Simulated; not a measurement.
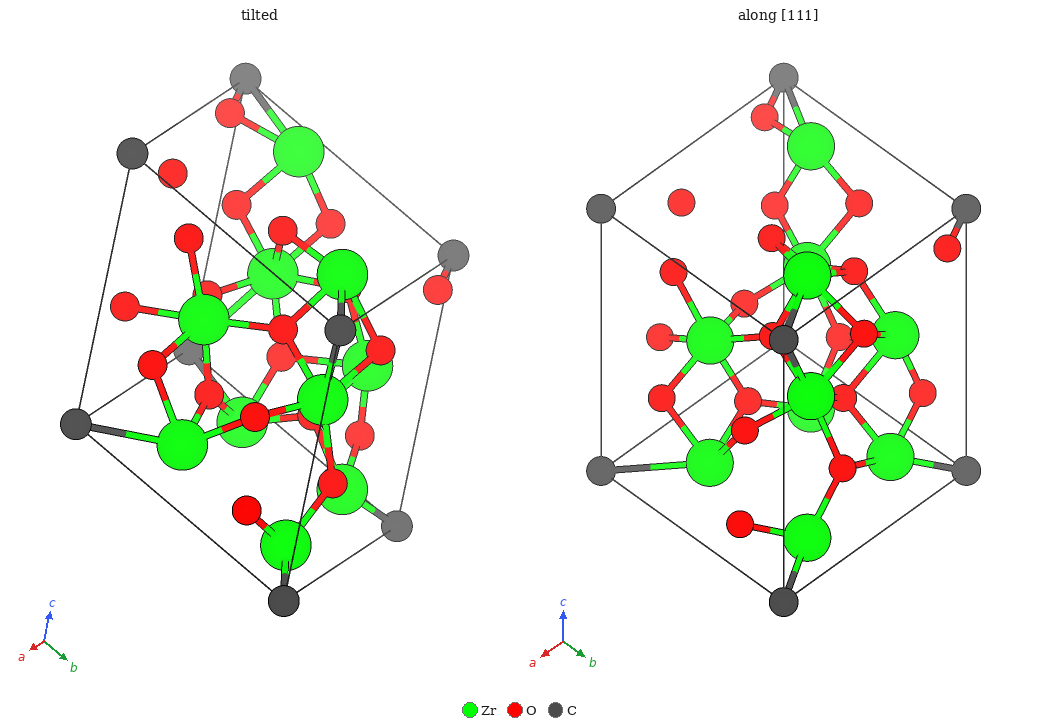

Crystal structure, ball-and-stick style, seen slightly off an axis and along [111]. The outline marks the simulation cell. Cell: a = 7.242 Å, b = 7.242 Å, c = 7.357 Å, α = 119.48°, β = 119.48°, γ = 90.00°.

Give a description of the structure.

It has the composition Zr₈CO₁₆. The space group is P1: only translations remain. The cell comprises 1 formula unit: 8 Zr, 1 C, 16 O.

Its origin is a structure listed in the Materials Project, repeated into a supercell with a point defect put in. Later steps of the study changed the cell or its atoms. The program was used for an electronic-structure calculation on it.

A run of the PBE path search behind this (25 atoms in its input) took 3.6 min on 4 threads of AMD EPYC 9R45 (Zen 5), with a peak memory of 1.7 GiB. The host was shared with other jobs. The program was a development build.
